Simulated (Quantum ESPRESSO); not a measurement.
## Run report: NiTe, relaxation of cell and atoms (part 2 of 2)

Continued. System: NiTe (P6₃/mmc, 4 atoms in the cell). Method: Kohn-Sham DFT of a periodic cell, AM05, PseudoDojo 0.4.1 SR PBE standard, spin-polarised (Quantum ESPRESSO 7.5); cutoff 1333.36 eV, 4×4×3 k-mesh, fermi-dirac of 0.05 eV, collinear spins. The structure derives from an entry of the Crystallography Open Database.

Geometry of the input (Å; fractional positions):
```
3.9570  0.0000  0.0000
-1.9785  3.4269  0.0000
0.0000  0.0000  5.3540
Te 0.6667  0.3333  0.7500
Te 0.3333  0.6667  0.2500
Ni 0.0000  0.0000  0.5000
Ni 0.0000  0.0000  0.0000
```

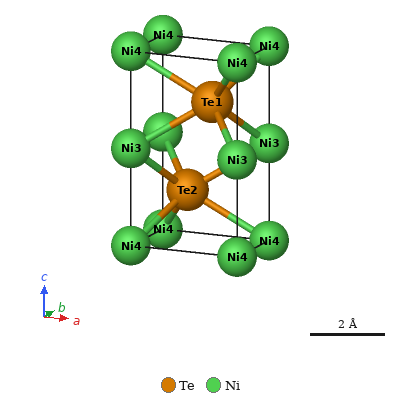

The structure as given in the input (ball-and-stick view of the cell of the calculation, seen slightly off an axis; atoms are numbered from 1 in the order of the input). An atom can appear more than once, as a periodic image.

## Output, continued
```
     total energy              =   -1088.17356950 Ry
     estimated scf accuracy    <       0.00000142 Ry

     total magnetization       =     0.00 Bohr mag/cell
     absolute magnetization    =     0.00 Bohr mag/cell

     iteration #  9     ecut=    98.00 Ry     beta= 0.30
     Davidson diagonalization with overlap
     ethr =  2.08E-09,  avg # of iterations =  2.0

     total energy              =   -1088.17356974 Ry
     estimated scf accuracy    <       0.00000030 Ry

     total magnetization       =     0.00 Bohr mag/cell
     absolute magnetization    =     0.00 Bohr mag/cell

     iteration # 10     ecut=    98.00 Ry     beta= 0.30
     Davidson diagonalization with overlap
     ethr =  4.34E-10,  avg # of iterations =  1.6

     total energy              =   -1088.17356979 Ry
     estimated scf accuracy    <          8.6E-09 Ry

     total magnetization       =     0.00 Bohr mag/cell
     absolute magnetization    =     0.00 Bohr mag/cell

     iteration # 11     ecut=    98.00 Ry     beta= 0.30
     Davidson diagonalization with overlap
     ethr =  1.27E-11,  avg # of iterations =  2.0

     total energy              =   -1088.17356979 Ry
     estimated scf accuracy    <          6.7E-10 Ry

     total magnetization       =     0.00 Bohr mag/cell
     absolute magnetization    =     0.00 Bohr mag/cell

     iteration # 12     ecut=    98.00 Ry     beta= 0.30
     Davidson diagonalization with overlap
     ethr =  9.82E-13,  avg # of iterations =  2.1

     total energy              =   -1088.17356979 Ry
     estimated scf accuracy    <          1.8E-10 Ry

     total magnetization       =     0.00 Bohr mag/cell
     absolute magnetization    =     0.00 Bohr mag/cell

     iteration # 13     ecut=    98.00 Ry     beta= 0.30
     Davidson diagonalization with overlap
     ethr =  2.62E-13,  avg # of iterations =  1.1

     total energy              =   -1088.17356979 Ry
     estimated scf accuracy    <          1.5E-11 Ry

     total magnetization       =     0.00 Bohr mag/cell
     absolute magnetization    =     0.00 Bohr mag/cell

     iteration # 14     ecut=    98.00 Ry     beta= 0.30
     Davidson diagonalization with overlap
     ethr =  1.00E-13,  avg # of iterations =  2.0

     Magnetic moment per site  (integrated on atomic sphere of radius R)
     atom   1 (R=0.276)  charge= 12.9110  magn=  0.0000
     atom   2 (R=0.276)  charge= 12.9110  magn=  0.0000
     atom   3 (R=0.271)  charge= 16.9796  magn=  0.0000
     atom   4 (R=0.271)  charge= 16.9796  magn=  0.0000

     End of self-consistent calculation

 ------ SPIN UP ------------

          k = 0.0000 0.0000 0.0000 (  7825 PWs)   bands (ev):

   -87.3236 -87.3166 -47.7498 -47.7286 -47.7286 -47.7210 -47.7210 -47.6690
   -21.7200 -21.7200 -21.7114 -21.7114 -21.7108 -21.7108 -21.7082 -21.7029
   -21.6948 -21.6948   1.2387   4.7778   8.7489  11.2313  11.2313  12.6593
    13.2761  13.2761  13.7240  13.7240  14.5634  14.5634  14.6488  14.6488
    15.6972  17.1251  17.1251  17.3119  17.7019  19.3709  20.9781  20.9781
    23.2910  23.2910  24.1505  24.8565  24.8565  24.8567  25.4273  25.4273

          k = 0.0000-0.0000 0.2555 (  7795 PWs)   bands (ev):

   -87.3219 -87.3183 -47.7297 -47.7267 -47.7267 -47.7229 -47.7229 -47.6893
   -21.7197 -21.7197 -21.7150 -21.7150 -21.7068 -21.7050 -21.7050 -21.7042
   -21.6974 -21.6974   1.7994   3.3564  10.8488  11.6269  11.6269  12.6867
    12.6867  12.9031  13.5165  13.5165  14.0504  14.0504  14.8773  15.1320
    15.9810  15.9810  16.9286  16.9286  18.9298  20.1825  20.5825  20.5825
    21.4170  21.4170  22.7253  23.4607  27.0846  27.0846  27.0954  28.4932

          k =-0.0000 0.2872 0.0000 (  7827 PWs)   bands (ev):

   -87.3236 -87.3166 -47.7498 -47.7288 -47.7287 -47.7212 -47.7211 -47.6690
   -21.7214 -21.7181 -21.7158 -21.7110 -21.7102 -21.7072 -21.7035 -21.7004
   -21.6983 -21.6936   1.8917   4.6566   9.5446  10.3654  11.3162  11.5869
    12.5495  12.8026  13.0453  13.8295  13.8700  14.2087  14.5264  14.5675
    15.3230  15.6250  16.9179  17.6678  19.0613  20.6427  20.8379  21.3446
    22.1606  22.7682  23.6462  26.3011  26.9017  27.5765  27.9641  29.3311

          k =-0.0000 0.2872 0.2555 (  7802 PWs)   bands (ev):

   -87.3219 -87.3183 -47.7297 -47.7269 -47.7268 -47.7231 -47.7230 -47.6893
   -21.7188 -21.7183 -21.7150 -21.7123 -21.7101 -21.7053 -21.7046 -21.6999
   -21.6980 -21.6974   2.3975   3.7051   9.6432  10.6746  11.6266  12.2489
    12.2746  12.7818  13.3588  13.7237  13.8821  14.0396  14.5746  14.9779
    15.1824  15.2422  16.5543  16.5944  18.9797  19.8379  22.0707  22.1323
    23.0796  23.3620  23.9605  25.5384  26.1941  26.5729  28.0537  28.3954

          k = 0.0000-0.5744-0.0000 (  7816 PWs)   bands (ev):

   -87.3236 -87.3166 -47.7498 -47.7291 -47.7287 -47.7214 -47.7212 -47.6690
   -21.7227 -21.7188 -21.7172 -21.7101 -21.7084 -21.7042 -21.7008 -21.6998
   -21.6994 -21.6926   3.1760   3.9249   8.8347  11.3804  11.4128  11.5945
    11.6930  11.7960  12.6069  13.6633  13.8303  14.0280  14.2124  14.5051
    14.5776  14.8331  16.3971  18.0434  18.6835  19.9145  20.3679  20.5486
    26.1327  26.2100  26.5685  28.2667  28.5894  29.5961  29.6066  30.0393

          k = 0.0000-0.5744 0.2555 (  7814 PWs)   bands (ev):

   -87.3218 -87.3183 -47.7296 -47.7271 -47.7268 -47.7233 -47.7231 -47.6893
   -21.7171 -21.7170 -21.7154 -21.7098 -21.7097 -21.7091 -21.7033 -21.6990
   -21.6977 -21.6958   3.4475   3.8592   8.4219   9.2856  11.7232  11.8131
    12.0584  12.7922  13.3438  13.8438  13.9224  14.0589  14.1141  14.2612
    14.7888  15.5269  16.1466  16.8768  18.5086  19.3874  22.9277  23.3076
    23.5713  25.6002  26.5339  27.3026  27.4479  28.1189  29.1100  29.1833

          k = 0.2487 0.4308 0.0000 (  7828 PWs)   bands (ev):

   -87.3236 -87.3166 -47.7498 -47.7290 -47.7288 -47.7213 -47.7212 -47.6690
   -21.7253 -21.7145 -21.7140 -21.7130 -21.7093 -21.7046 -21.7038 -21.6995
   -21.6989 -21.6913   2.9848   4.2278   8.9206  10.5198  10.9215  11.0740
    12.2826  12.3813  13.0620  13.7884  13.9882  14.1017  14.5162  14.5567
    14.6952  15.6594  15.7344  15.8367  18.5159  20.6095  21.3617  23.0305
    24.0968  24.8808  26.5662  26.9655  27.6796  29.5235  30.1220  30.3685

          k = 0.2487 0.4308 0.2555 (  7833 PWs)   bands (ev):

   -87.3218 -87.3183 -47.7296 -47.7271 -47.7269 -47.7232 -47.7231 -47.6893
   -21.7183 -21.7152 -21.7145 -21.7119 -21.7091 -21.7067 -21.7056 -21.6985
   -21.6973 -21.6970   3.3220   3.9716   9.2182   9.2751  10.4052  11.3468
    12.5911  12.5986  13.4479  13.8377  13.9002  14.1125  14.2897  14.3029
    14.5775  14.8621  16.4355  17.8333  20.5702  20.8578  21.5776  22.0928
    22.5409  24.5642  24.6667  26.6942  27.3012  28.6711  29.1172  29.7406

 ------ SPIN DOWN ----------

          k = 0.0000 0.0000 0.0000 (  7825 PWs)   bands (ev):

   -87.3236 -87.3166 -47.7498 -47.7286 -47.7286 -47.7210 -47.7210 -47.6690
   -21.7200 -21.7200 -21.7114 -21.7114 -21.7108 -21.7108 -21.7082 -21.7029
   -21.6948 -21.6948   1.2387   4.7778   8.7489  11.2313  11.2313  12.6593
    13.2761  13.2761  13.7240  13.7240  14.5634  14.5634  14.6488  14.6488
    15.6972  17.1251  17.1251  17.3119  17.7019  19.3709  20.9781  20.9781
    23.2910  23.2910  24.1505  24.8565  24.8565  24.8567  25.4273  25.4273

          k = 0.0000-0.0000 0.2555 (  7795 PWs)   bands (ev):

   -87.3219 -87.3183 -47.7297 -47.7267 -47.7267 -47.7229 -47.7229 -47.6893
   -21.7197 -21.7197 -21.7150 -21.7150 -21.7068 -21.7050 -21.7050 -21.7042
   -21.6974 -21.6974   1.7994   3.3564  10.8488  11.6269  11.6269  12.6867
    12.6867  12.9031  13.5165  13.5165  14.0504  14.0504  14.8773  15.1320
    15.9810  15.9810  16.9286  16.9286  18.9298  20.1825  20.5825  20.5825
    21.4170  21.4170  22.7253  23.4607  27.0846  27.0846  27.0954  28.4932

          k =-0.0000 0.2872 0.0000 (  7827 PWs)   bands (ev):

   -87.3236 -87.3166 -47.7498 -47.7288 -47.7287 -47.7212 -47.7211 -47.6690
   -21.7214 -21.7181 -21.7158 -21.7110 -21.7102 -21.7072 -21.7035 -21.7004
   -21.6983 -21.6936   1.8917   4.6566   9.5446  10.3654  11.3162  11.5869
    12.5495  12.8026  13.0453  13.8295  13.8700  14.2087  14.5264  14.5675
    15.3230  15.6250  16.9179  17.6678  19.0613  20.6427  20.8379  21.3446
    22.1606  22.7682  23.6462  26.3011  26.9017  27.5765  27.9641  29.3311

          k =-0.0000 0.2872 0.2555 (  7802 PWs)   bands (ev):

   -87.3219 -87.3183 -47.7297 -47.7269 -47.7268 -47.7231 -47.7230 -47.6893
   -21.7188 -21.7183 -21.7150 -21.7123 -21.7101 -21.7053 -21.7046 -21.6999
   -21.6980 -21.6974   2.3975   3.7051   9.6432  10.6746  11.6266  12.2489
    12.2746  12.7818  13.3588  13.7237  13.8821  14.0396  14.5746  14.9779
    15.1824  15.2422  16.5543  16.5944  18.9797  19.8379  22.0707  22.1323
    23.0796  23.3620  23.9605  25.5384  26.1941  26.5729  28.0537  28.3954

          k = 0.0000-0.5744-0.0000 (  7816 PWs)   bands (ev):

   -87.3236 -87.3166 -47.7498 -47.7291 -47.7287 -47.7214 -47.7212 -47.6690
   -21.7227 -21.7188 -21.7172 -21.7101 -21.7084 -21.7042 -21.7008 -21.6998
   -21.6994 -21.6926   3.1760   3.9249   8.8347  11.3804  11.4128  11.5945
    11.6930  11.7960  12.6069  13.6633  13.8303  14.0280  14.2124  14.5051
    14.5776  14.8331  16.3971  18.0434  18.6835  19.9145  20.3679  20.5486
    26.1327  26.2100  26.5685  28.2667  28.5894  29.5961  29.6066  30.0393

          k = 0.0000-0.5744 0.2555 (  7814 PWs)   bands (ev):

   -87.3218 -87.3183 -47.7296 -47.7271 -47.7268 -47.7233 -47.7231 -47.6893
   -21.7171 -21.7170 -21.7154 -21.7098 -21.7097 -21.7091 -21.7033 -21.6990
   -21.6977 -21.6958   3.4475   3.8592   8.4219   9.2856  11.7232  11.8131
    12.0584  12.7922  13.3438  13.8438  13.9224  14.0589  14.1141  14.2612
    14.7888  15.5269  16.1466  16.8768  18.5086  19.3874  22.9277  23.3076
    23.5713  25.6002  26.5339  27.3026  27.4479  28.1189  29.1100  29.1833

          k = 0.2487 0.4308 0.0000 (  7828 PWs)   bands (ev):

   -87.3236 -87.3166 -47.7498 -47.7290 -47.7288 -47.7213 -47.7212 -47.6690
   -21.7253 -21.7145 -21.7140 -21.7130 -21.7093 -21.7046 -21.7038 -21.6995
   -21.6989 -21.6913   2.9848   4.2278   8.9206  10.5198  10.9215  11.0740
    12.2826  12.3813  13.0620  13.7884  13.9882  14.1017  14.5162  14.5567
    14.6952  15.6594  15.7344  15.8367  18.5159  20.6095  21.3617  23.0305
    24.0968  24.8808  26.5662  26.9655  27.6796  29.5235  30.1220  30.3686

          k = 0.2487 0.4308 0.2555 (  7833 PWs)   bands (ev):

   -87.3218 -87.3183 -47.7296 -47.7271 -47.7269 -47.7232 -47.7231 -47.6893
   -21.7183 -21.7152 -21.7145 -21.7119 -21.7091 -21.7067 -21.7056 -21.6985
   -21.6973 -21.6970   3.3220   3.9716   9.2182   9.2751  10.4052  11.3468
    12.5911  12.5986  13.4479  13.8377  13.9002  14.1125  14.2897  14.3029
    14.5775  14.8621  16.4355  17.8333  20.5702  20.8578  21.5776  22.0928
    22.5409  24.5642  24.6667  26.6942  27.3012  28.6711  29.1172  29.7406

     the Fermi energy is    15.7821 ev

!    total energy              =   -1088.17356979 Ry
     estimated scf accuracy    <          2.4E-12 Ry
     smearing contrib. (-TS)   =      -0.00163633 Ry
     internal energy E=F+TS    =   -1088.17193346 Ry

     The total energy is F=E-TS. E is the sum of the following terms:
     one-electron contribution =    -572.08199794 Ry
     hartree contribution      =     324.21306465 Ry
     xc contribution           =    -181.97509282 Ry
     ewald contribution        =    -658.32790735 Ry

     total magnetization       =     0.00 Bohr mag/cell
     absolute magnetization    =     0.00 Bohr mag/cell

     convergence has been achieved in  14 iterations

     Forces acting on atoms (cartesian axes, Ry/au):

     atom    1 type  1   force =    -0.00000000    0.00000000    0.00000000
     atom    2 type  1   force =     0.00000000   -0.00000000    0.00000000
     atom    3 type  2   force =     0.00000000    0.00000000    0.00000000
     atom    4 type  2   force =    -0.00000000   -0.00000000   -0.00000000

     Total force =     0.000000     Total SCF correction =     0.000000

     Computing stress (Cartesian axis) and pressure

          total   stress  (Ry/bohr**3)                   (kbar)     P=        0.08
   0.00000061  -0.00000000   0.00000000            0.09       -0.00        0.00
  -0.00000000   0.00000061   0.00000000           -0.00        0.09        0.00
   0.00000000   0.00000000   0.00000047            0.00        0.00        0.07

=------------------------------------------------------------------------------=
   JOB DONE.
=------------------------------------------------------------------------------=
```

## Summary

| quantity | value |
| --- | --- |
| outcome | converged |
| space group (tolerance 0.01 Å) | P6₃/mmc (194) |
| electrons treated | 68 |
| free energy | −14805.3557 eV |
| Fermi energy | 15.782 eV |
| gap on the k-point mesh | none (metallic) |
| net moment of the cell | 0.00 μB |
| integrated absolute moment | 0.00 μB |
| pressure | 0.01 GPa |
| final volume | 70.70 Å³ |
| largest force (length of the vector) at the end | under 0.001 eV/Å |
| final cell | a = 3.977 Å, b = 3.977 Å, c = 5.162 Å, α = 90.00°, β = 90.00°, γ = 120.00° |
| hardware | 1 thread of INTEL XEON PLATINUM @ 2.30GHz (Emerald Rapids), 24 GiB of memory available, shared host |
| wall time | 7.8 min |
| peak memory | 0.25 GiB |

Further notes kept with the run: potentials made for another functional; negative rho. Points of doubt noted for this run: coarse mesh; potentials made for another functional.
